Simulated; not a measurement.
System: ZrCrF₆, space group Fm-3m (No. 225).

The given structure:
```yaml
crystal:
  lattice:
    - [0.00000, 4.15882, 4.15882]
    - [4.15882, 0.00000, 4.15882]
    - [4.15882, 4.15882, 0.00000]
  atoms:
    - { symbol: Zr, position: [0.50000, 0.50000, 0.50000] }
    - { symbol: Cr, position: [0.00000, 0.00000, 0.00000] }
    - { symbol: F, position: [0.74565, 0.25435, 0.74565] }
    - { symbol: F, position: [0.25435, 0.25435, 0.74565] }
    - { symbol: F, position: [0.25435, 0.74565, 0.25435] }
    - { symbol: F, position: [0.25435, 0.74565, 0.74565] }
    - { symbol: F, position: [0.74565, 0.25435, 0.25435] }
    - { symbol: F, position: [0.74565, 0.74565, 0.25435] }
```

One of the inputs:
```
crystal:
  lattice:
    - [0.0, 4.158821, 4.158821]
    - [4.158821, 0.0, 4.158821]
    - [4.158821, 4.158821, 0.0]
  atoms:
    - { symbol: Zr, position: [0.5, 0.5, 0.5] }
    - { symbol: Cr, position: [0.0, 0.0, 0.0], spin: 3.0 }
    - { symbol: F, position: [0.745651, 0.254349, 0.745651] }
    - { symbol: F, position: [0.254349, 0.254349, 0.745651] }
    - { symbol: F, position: [0.254349, 0.745651, 0.254349] }
    - { symbol: F, position: [0.254349, 0.745651, 0.745651] }
    - { symbol: F, position: [0.745651, 0.254349, 0.254349] }
    - { symbol: F, position: [0.745651, 0.745651, 0.254349] }
basis:
  ecutwfc: 420
kpoints:
  mp_grid: { grid: [8, 8, 8] }
hamiltonian:
  xc: pbe
  hubbard: { sites: [{ species: Cr, l: d, u_eff: 4.0 }] }
scf:
  occupations: { method: gaussian, width: 0.05 }
output:
  forces: true
  stress: true
  eigenvalues: true
  populations: true
  write_density: true
  write_potential: true
  elf: true
  volumetric_format: npy
magnetization:
  spin_polarized: true
```

Run as:
```bash
dft run input.yaml --threads 2 --pin off --max-ram 5120MiB --backend cpu --events-out ev --progress --plain --runs-dir out
```

Method: several magnetic starts of one crystal ranked at fixed atoms, signs over the magnetic atoms (u up, d down); plane-wave DFT of a periodic cell, U on orthogonalised atomic d orbitals. Level: PBE. Hubbard U_eff: Cr 4 eV.

cell charge 0 e; exact exchange fraction 0; potentials PAW default; wave cutoff 420 eV; k mesh 8x8x8; k shift none; occupation rule Gaussian; occupation width 0.05 eV.

What does the calculation give for the energy above the lowest of each magnetic start? The cases: non-magnetic; ferromagnetic.

Among these starts the lowest is ferromagnetic; non-magnetic is 583 meV/atom higher.

```csv
magnetic start,energy above the lowest (meV/atom),largest site moment (μB),final order
non-magnetic,583,0.000,non-magnetic
ferromagnetic,0,3.262,ferromagnetic
```

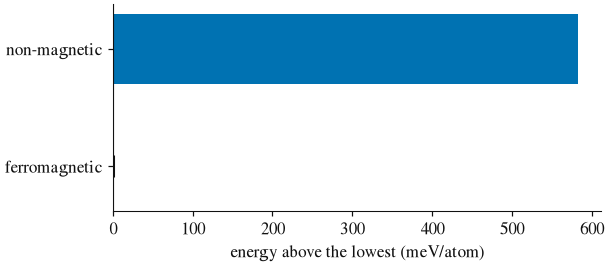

Caveats: filled bands differ between k-points; the state may not be the lowest.

Cost: of two timed runs behind this (PBE+U single point; inputs of 8 atoms), the shorter needed 17 s of wall time and the longer 8.5 min, on 2 threads of Arm Neoverse V1. The hosts were shared, and the program was a development build.
